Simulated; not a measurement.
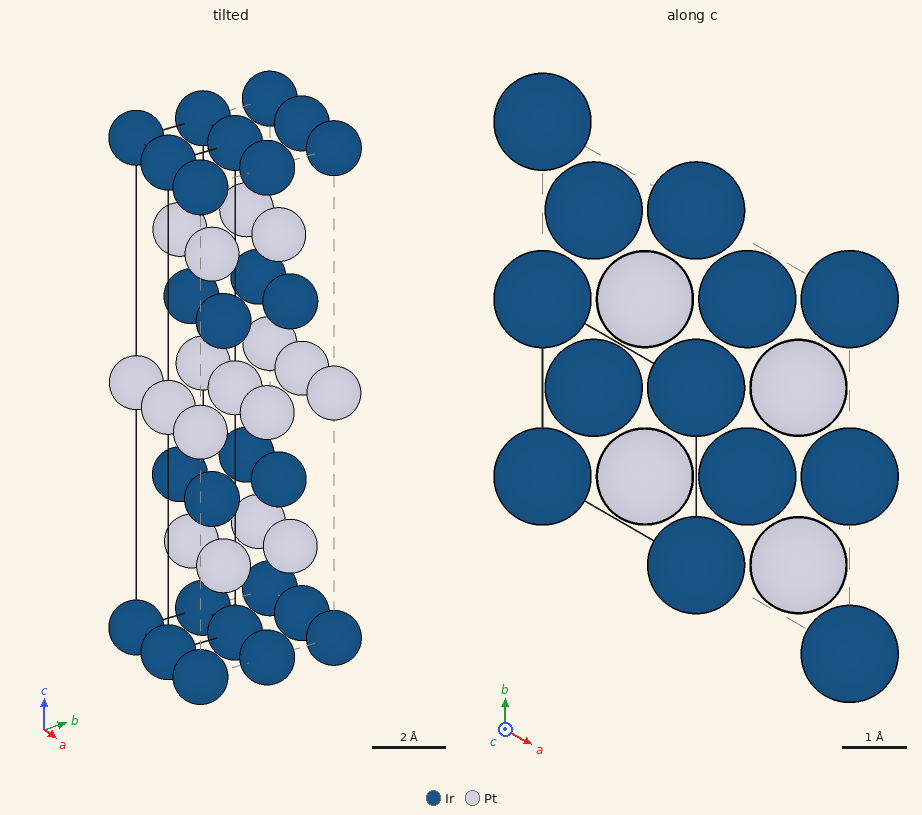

A spheres-only rendering, viewed slightly off an axis and along the c axis. The solid box is one conventional unit cell, and 2×2×1 cells are shown. Cell: a = 2.785 Å, b = 2.785 Å, c = 14.005 Å, α = 90.00°, β = 90.00°, γ = 120.00°.

State composition, symmetry and coordination.

The solid is IrPt. Space group: R-3m (No. 166). Lattice: rhombohedral (trigonal R). The cell holds 6 atoms (3 Ir, 3 Pt), Z = 3. Ir is linked to six Ir and six Pt in a cuboctahedral arrangement (about 2.8 Å to Ir, 2.8 Å to Pt). Pt bonds to six Ir and six Pt in a cuboctahedral arrangement (about 2.8 Å to Ir, 2.8 Å to Pt).

Source of the structure: a structure listed in the Materials Project. The cell was then strained or its atoms displaced on purpose. An electronic-structure calculation with the program was run on it.

At this level of theory the cell isn't at rest (stretched, at -20 GPa), so its distances can differ from those at equilibrium, the more so the softer the solid.

Time and hardware: the PBEsol single point behind this (2 atoms in its input) took 2.8 s (wall time) on one thread of Intel Xeon 6975P-C (Granite Rapids), with a peak memory of 0.42 GiB. The host was shared with other jobs. The program was a development build.
